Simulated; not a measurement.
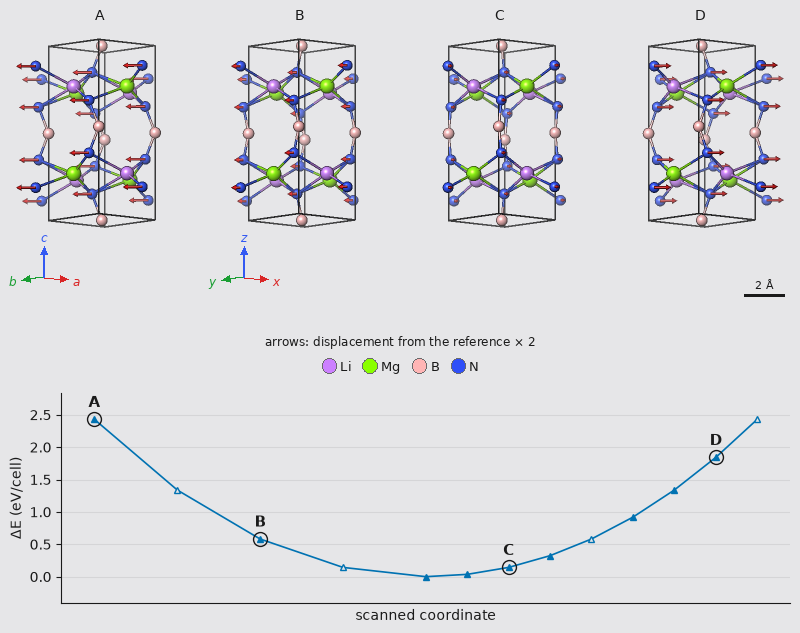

A scan of crystalline LiMgBN2 (I-4m2) along one coordinate. Hollow markers are points alike by symmetry, not computed again. The picture is a ball-and-stick view of the conventional cell (2 times the calculation's cell), seen from a free direction. Red arrows: displacements from the reference. Lengths and directions refer to the drawn axes.

These are results of an electronic-structure code, DFT PBE, scalar-relativistic, plane waves, PAW, not measurements. Settings: plane-wave cutoff 420 eV; k-point mesh 8 × 8 × 8; occupations gaussian; smearing width 0.05 eV; no spin polarisation. Energies (free energies at the smearing named) are counted from the cell as listed in its source, which wasn't relaxed.

What is being scanned?

Answer. The whole N sublattice is shifted rigidly, along Cartesian [1 -1 0], all else fixed. In the frames the displacement is −0.50 Å (A), −0.25 Å (B), 0.125 Å (C), 0.4375 Å (D). Of the computed points the lowest is at the displacement 0.00 Å, 0.00 eV/cell. At the ends of the scan the energy is 2.43 eV/cell (−0.50 Å) and 2.43 eV/cell (0.50 Å). The curvature at zero is about 18 eV/Å² per cell. The well is symmetric. At the highest point the shortest interatomic distance is 1.43 Å, against 1.34 Å in the reference. The distortion takes the space group from I-4m2 to C2.

Time and hardware: 9 of the runs behind this (PBE single point; inputs of 5 atoms) took 2.9 to 7.6 s of wall time each (median 7.1 s), on one thread (processor not recorded). The program was a development build.
